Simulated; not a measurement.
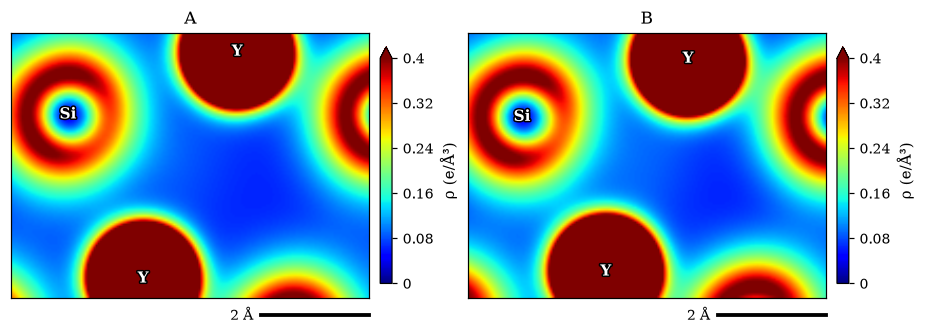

YSi. The valence charge density (pseudo) of two cells that differ in size and shape, on the (001) plane of each (indices in the axes of the calculation cell), at one length scale and on one colour scale; one has 23.3 and the other 24.4 Å³ an atom.

These are results of DFT PBE, scalar-relativistic, plane waves, PAW, not measurements.

The density is the valence pseudo-density of a PAW calculation; it isn't the true density close to the nuclei.

The larger cell:

```yaml
crystal:
  lattice:
    - [2.27059, -5.47473, 0.00000]
    - [2.27059, 5.47473, 0.00000]
    - [0.00000, 0.00000, 3.92045]
  atoms:
    - { symbol: Y, position: [0.13983, 0.86017, 0.25000] }
    - { symbol: Y, position: [0.86017, 0.13983, 0.75000] }
    - { symbol: Si, position: [0.41649, 0.58351, 0.25000] }
    - { symbol: Si, position: [0.58351, 0.41649, 0.75000] }
```

The smaller cell: a = 5.849 Å, b = 5.849 Å, c = 4.047 Å, α = 90.00°, β = 90.00°, γ = 137.73°.

Q: Which panel shows the smaller cell, and what does the compression change?

A: Panel B is the smaller cell, by 4 % in volume. From the larger cell to the smaller, one Y–Si contact goes from 3.34 to 3.25 Å, and the density at its midpoint from 0.13 to 0.14 e/Å³; the pressure goes from −8 to −4.5 GPa.

Of two timed runs behind this (PBE single point; inputs of 4 atoms), the shorter needed 32 s of wall time and the longer 34 s, on one thread (processor not recorded). Launch command: `dft run input.yaml --threads 1 --pin off --max-ram 1331MiB --backend cpu --events-out ev --progress --plain --runs-dir out`. The program was a development build.
